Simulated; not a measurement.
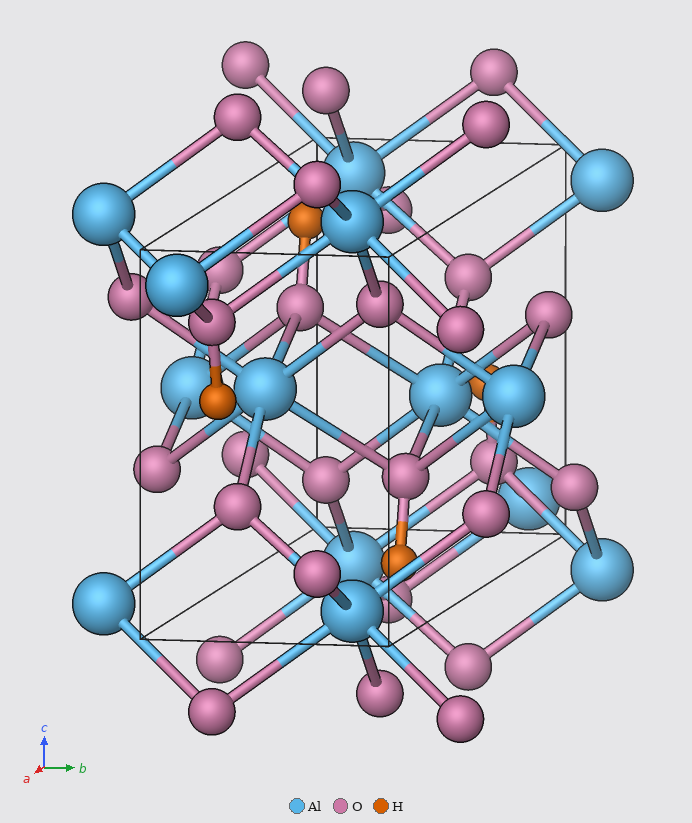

Shown here is a ball-and-stick view of the crystal, taken slightly off an axis. One conventional unit cell is framed, with atoms on its boundary repeated. Bonded atoms from the next cells complete the picture. Cell: a = 9.36 Å, b = 2.82 Å, c = 4.37 Å, α = 90.00°, β = 90.00°, γ = 90.00°.

Origin: a structure as deposited in the Crystallography Open Database, scaled to 97.8 % of the listed volume; unrelaxed. The program was used for an electronic-structure calculation on it.

### Explain the picture.

The stoichiometry is AlHO$_{2}$. The atoms follow space group Pnma (No. 62); the Bravais lattice is primitive orthorhombic. There are 16 atoms in the cell: 4 Al, 4 H, 8 O. The coordination shell of Al holds six O in a distorted octahedral arrangement at about 1.8 to 2.0 Å. Each H atom is coordinated by one O at about 1.0 Å. O takes two kinds of site: 4c with three Al at about 1.8 Å; 4c with three Al and one H in a distorted tetrahedral arrangement (about 2.0 Å to Al, 1.0 Å to H). The bonds build a three-dimensional framework.

Computational set-up: DFT, PAW plane waves, r2SCAN, E_cut = 500 eV, k-points about 0.25 Å⁻¹ apart, Gaussian smearing of 0.06 eV, no spin polarisation.

### Is the electronic structure metallic or gapped?

An insulator at this level, with a gap of 6.77 eV on the k-mesh.

### State the Bader charges by element.

Al +2.59 e; H +0.64 e; O -1.68 to -1.55 e.

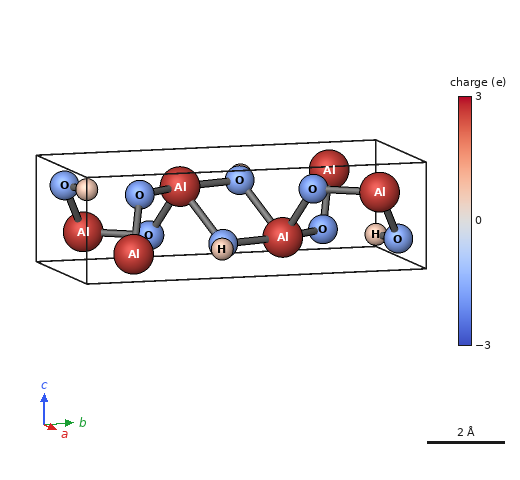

The atoms coloured by those charges. The run's cell of 16 atoms is drawn, so axes and origin can differ from the first picture.

### Does the calculation find this structure at rest?

No. The largest force is 0.45 eV/Å, on H. The pressure is 5.2 GPa, so the cell would expand.

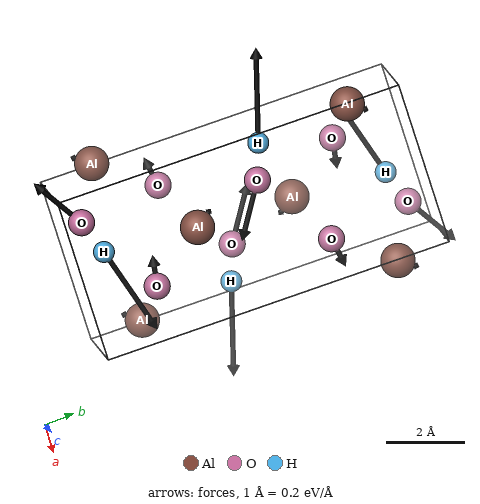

The forces as arrows. The run's cell of 16 atoms is drawn, so axes and origin can differ from the first picture.

Time and hardware: the run behind this (16 atoms in its input) took 3.2 min (wall time) on one thread (processor not recorded). The program was a development build.
